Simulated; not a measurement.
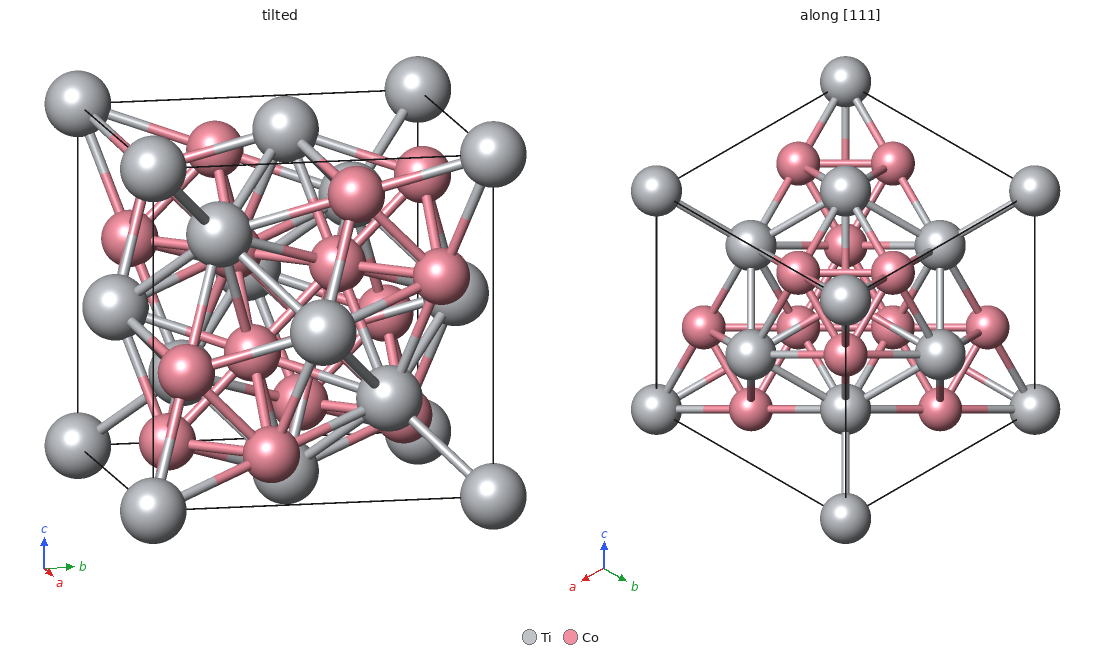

Ball-and-stick representation of a periodic structure, projected slightly off an axis and along [111]. The wireframe shows the conventional unit cell. Cell: a = 6.657 Å, b = 6.657 Å, c = 6.657 Å, α = 90.00°, β = 90.00°, γ = 90.00°.

Give a description of the structure.

- The material is TiCo2.
- The atoms follow space group Fd-3m (No. 227); the Bravais lattice is face-centred cubic.
- Type of structure: cubic Laves phase (C15, MgCu₂ type).
- One cell contains 8 Ti, 16 Co, 24 atoms in all.
- Around each Ti lie twelve Co and four Ti (about 2.8 Å to Co, 2.9 Å to Ti). Co is coordinated by six Ti and six Co (about 2.8 Å to Ti, 2.4 Å to Co).
- The bonds build a three-dimensional framework.

The structure comes from a structure as deposited in the Crystallography Open Database. It is drawn as it came out of a relaxation with DFT PBE, scalar-relativistic, plane waves, PAW.

The PBE cell relaxation behind this (6 atoms in its input) needed 6.4 min of wall time on one thread of Arm Neoverse N1, with a peak memory of 0.61 GiB. The host was shared, so the time is rough. The program was a development build.
